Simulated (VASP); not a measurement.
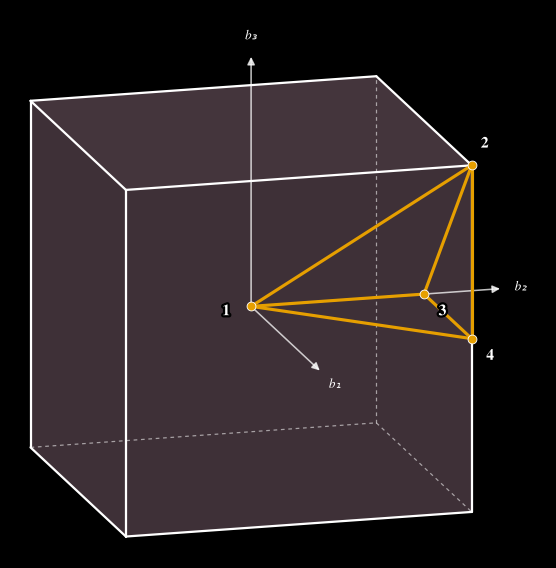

For GaPt3, a cell listed in the Materials Project, as set up for an electronic-structure calculation: the first Brillouin zone of a simple cubic lattice (cP; extended symbol cP2) is drawn with its special points numbered. The drawing is computed from the coordinates (standard cell, symmetry found to 0.002 Å).

a = 3.910 Å, b = 3.910 Å, c = 3.910 Å, α = 90.00°, β = 90.00°, γ = 90.00°.

Labels and path follow the convention of Hinuma et al. (2017), as computed by seekpath; the arrows show the directions of the reciprocal primitive vectors b₁, b₂, b₃, in which coordinates are given.

### Which special point is each number?

```
no.  label      coordinates
  1      Γ        (0, 0, 0)
  2      R  (1/2, 1/2, 1/2)
  3      X      (0, 1/2, 0)
  4      M    (1/2, 1/2, 0)
```

The PBE single point behind this (4 atoms in its input) needed 25 s on one MPI rank of Intel Xeon Platinum 8488C (Sapphire Rapids). Command: `mpirun -np 1 vasp_std > vasp.out`. The host was shared with other jobs, which can slow a run.
